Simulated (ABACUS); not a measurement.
**Energy of CaO along an even scaling of the cell**

System: CaO (Fm-3m, 2 atoms in the cell).
Method: Kohn-Sham DFT of a periodic cell, PBE, PseudoDojo NC SR 0.4.1 PBE standard, no spin polarisation (ABACUS 3.10.1).

The 7 runs differ only in the geometry, by an even scaling of the cell at fixed fractional positions. The structure derives from a Materials Project entry.

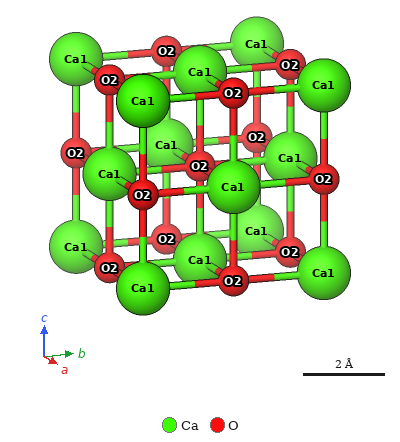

Figure 1. The structure of run 4 (ball-and-stick view of the cell 4 times as large as that of the calculation, set on its symmetry axes, seen slightly off an axis; atoms are numbered from 1 in the order of the input).

### The input of run 4
```
INPUT_PARAMETERS
suffix              CaO
calculation         scf
basis_type          lcao
pseudo_dir          ./
orbital_dir         ./
symmetry            1
dft_functional      pbe
ecutwfc             100
pseudo_rcut         10
nspin               1
nbands              12
ks_solver           genelpa
smearing_method     fd
smearing_sigma      0.00367493
scf_thr             1e-07
scf_nmax            100
mixing_type         broyden
mixing_beta         0.7
cal_force           1
cal_stress          1
out_mul             1
```

### File STRU of run 4
```
ATOMIC_SPECIES
Ca 40.0780 Ca.upf
O 15.9990 O.upf

NUMERICAL_ORBITAL
Ca_confined-atom_9au_3s2p2d.orb
O_confined-atom_6au_2s2p1d.orb

LATTICE_CONSTANT
1.8897261246

LATTICE_VECTORS
0.0000000000 2.4035556960 2.4035556960
2.4035556960 0.0000000000 2.4035556960
2.4035556960 2.4035556960 0.0000000000

ATOMIC_POSITIONS
Direct

Ca
0.0
1
0.0000000000 0.0000000000 0.0000000000 1 1 1

O
0.0
1
0.5000000000 0.5000000000 0.5000000000 1 1 1
```

### File KPT of run 4
```
K_POINTS
0
Gamma
10 10 10 0 0 0
```

Command:
```bash
OMP_NUM_THREADS=1 mpirun -np 4 abacus > log
```

Lattice vectors (Å) and fractional positions of run 4:
```
   0.000000    2.403556    2.403556
   2.403556    0.000000    2.403556
   2.403556    2.403556    0.000000
Ca  0.000000  0.000000  0.000000
O   0.500000  0.500000  0.500000
```

Run 5 differs from it as follows:
```diff
-0.0000000000 2.4035556960 2.4035556960
-2.4035556960 0.0000000000 2.4035556960
-2.4035556960 2.4035556960 0.0000000000
+0.0000000000 2.4194737473 2.4194737473
+2.4194737473 0.0000000000 2.4194737473
+2.4194737473 2.4194737473 0.0000000000
```

### Results, with one run withheld

| run | volume per atom (Å³) | free energy per atom, from the lowest run given (meV) | pressure (GPa) | gap on the mesh (eV) |
| --- | --- | --- | --- | --- |
| 1 | 13.052 | 31.30 | 10.21 | 3.54 |
| 2 | 13.330 | 16.21 | 7.25 | 3.55 |
| 3 | 13.608 | 5.99 | 4.58 | 3.56 |
| 4 | 13.886 | 0.19 | 2.17 | 3.57 |
| 5 | 14.163 | ? | ? | ? |
| 6 | 14.441 | 0.00 | −1.93 | 3.57 |
| 7 | 14.719 | 4.91 | −3.68 | 3.58 |

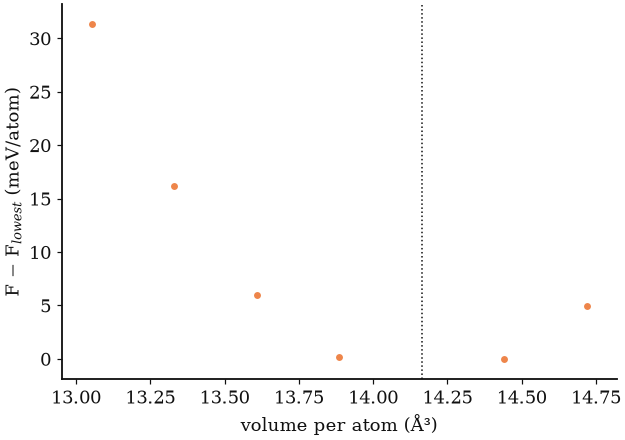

Figure 2. Free energy per atom of the runs given; the dotted line marks run 5.

What should run 5 give?

A cubic polynomial in V^(−2/3) (the Birch–Murnaghan form), fitted to the 6 runs given, misses them by at most 0.01 meV per atom. With x = V^(−2/3) − 0.17366 Å⁻², it reads F = 1.2192 + 2038.6 x + 3.5892e+05 x² + 3.1502e+05 x³ (meV per atom). At run 5 it gives −1.68 meV per atom, and the run itself gives −1.68. The slope of the fit gives a pressure −dF/dV of 0.02 GPa there, and the run prints 0.02 GPa. The fit has its minimum at 14.166 Å³ per atom, where V d²F/dV² gives 104 GPa: the bulk modulus at this level, since symmetry fixes the shape and the positions. The gap on the mesh goes, without turning, from 3.54 eV in run 1 to 3.58 eV in run 7; run 5 has 3.57 eV. These are gaps of this functional on this mesh, which can miss the band edges; they aren't the measured gap.

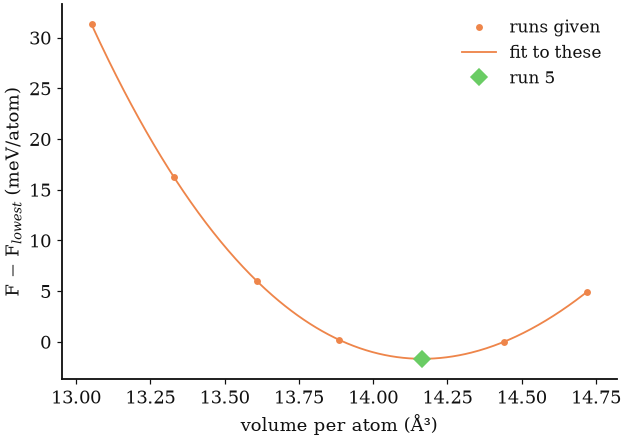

Figure 3. The fit and the withheld run.

### Some lines of the output (run 5)
```
[...]
 E_Fermi        0.6352676738         8.6432601187
 E_Fermi        0.7677726694         10.4460830727
 E_Fermi        0.7156132283         9.7364174695
 E_Fermi        0.7000250585         9.5243295385
 E_Fermi        0.7098740791         9.6583323379
 E_Fermi        0.7123834119         9.6924735625
 E_Fermi        0.7129489891         9.7001686349
 E_Fermi        0.7129157998         9.6997170713
 E_KS(sigma->0) -110.7635098186      -1507.0148640122
 E_Fermi        0.7129173872         9.6997386689
 final etot is -1507.014864 eV
 EFERMI = 9.6997386689 eV
 TOTAL-PRESSURE: 0.159150 KBAR
 !FINAL_ETOT_IS -1507.0148640121612971 eV
```

Notes: Points of doubt noted for this run: home made orbitals.

Wall time of the runs with 2 atoms in the input: PBE single point, 7.5 s; PBE equation of state (6 runs), 7.2 to 8.3 s each. They ran on 4 MPI ranks of AMD EPYC 9B14 (Zen 4). This isn't a like-for-like benchmark. The hosts were shared, so the times are rough.
